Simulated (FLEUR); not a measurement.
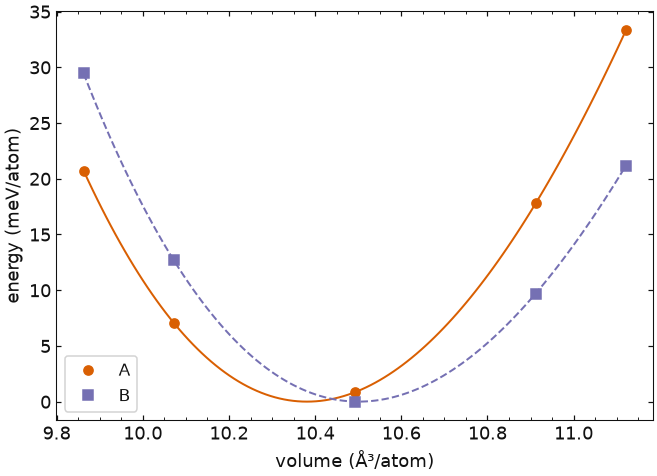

The figure compares two calculations of the energy against volume, each curve from its own zero. The first is for Ni, space group Fm-3m (No. 225).

The cell holds 1 atom.

Computed with FLEUR MaX-R8.1 (later development tree): all-electron LAPW DFT, collinear spins; energies at scaled volumes of the given cell, shape and fractions fixed, counted from the fit's minimum, third-order Birch-Murnaghan fit. Level: PBEsol, collinear spin.

- k mesh: 13×13×13
- occupations: Fermi–Dirac
- smearing width: 0.05 eV
- potentials: all electron
- program settings: basis FLAPW, kmax 4.64 1/bohr

In the second, the level changes from PBEsol to r2SCAN.

Q: Which of A and B is the second calculation, and what did the change do?

A: B. The equilibrium volume rises from 10.38 to 10.50 Å³/atom (+1.2 %) and the bulk modulus falls from 232 to 211 GPa (−9.1 %).

V0 and the bulk modulus come from third-order Birch–Murnaghan fits.
